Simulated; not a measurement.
The coordinates of a crystal:

```xyz
8
Lattice="5.8384 0.0000 0.0000 0.0000 5.8384 0.0000 0.0000 0.0000 5.8384" Properties=species:S:1:pos:R:3 pbc="T T T"
Sn    2.9192    0.0000    0.0000
S     0.0000    0.0000    0.0000
Sn    2.9192    2.9192    2.9192
S     0.0000    2.9192    2.9192
Sn    0.0000    0.0000    2.9192
S     2.9192    0.0000    2.9192
Sn    0.0000    2.9192    0.0000
S     2.9192    2.9192    0.0000
```

Give a crystallographic description of this input.

Answer. Formula: SnS. The symmetry is that of Fm-3m (No. 225), on a face-centred cubic lattice. This arrangement goes by the name rock salt (NaCl type). One cell contains 4 Sn, 4 S, 8 atoms in all. About every Sn there are six S in an octahedral arrangement at 2.92 Å. The S atoms are each bonded to six Sn in an octahedral arrangement at 2.92 Å. The bonds build a three-dimensional framework.

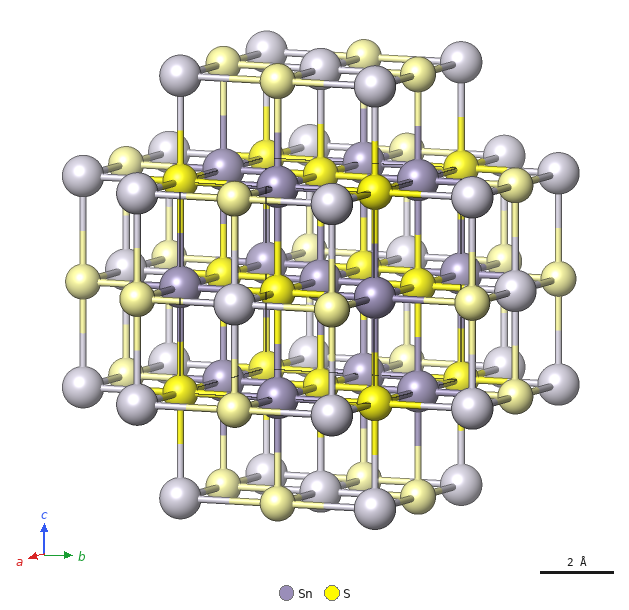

We look at a ball-and-stick model of the crystal slightly off an axis. Atoms at the boundary of the conventional unit cell (the box) are drawn once for each face, edge or corner they touch. Every bond is drawn to its end, so some atoms lie outside the box, in fainter colours.

The structure was taken from a structure as deposited in the Crystallography Open Database. The cell was then strained or its atoms displaced on purpose. The program was used for an electronic-structure calculation on it.

Timing: a run of the calculation behind this (2 atoms in its input) took 10 s of wall time on one thread of Arm Neoverse V1, with a peak memory of 0.29 GiB. The command was `dft run input.yaml --threads 1 --pin off --max-ram 3072MiB --backend cpu --events-out ev --progress --plain --runs-dir out`. The host was shared, so the time is rough. The program was a development build.
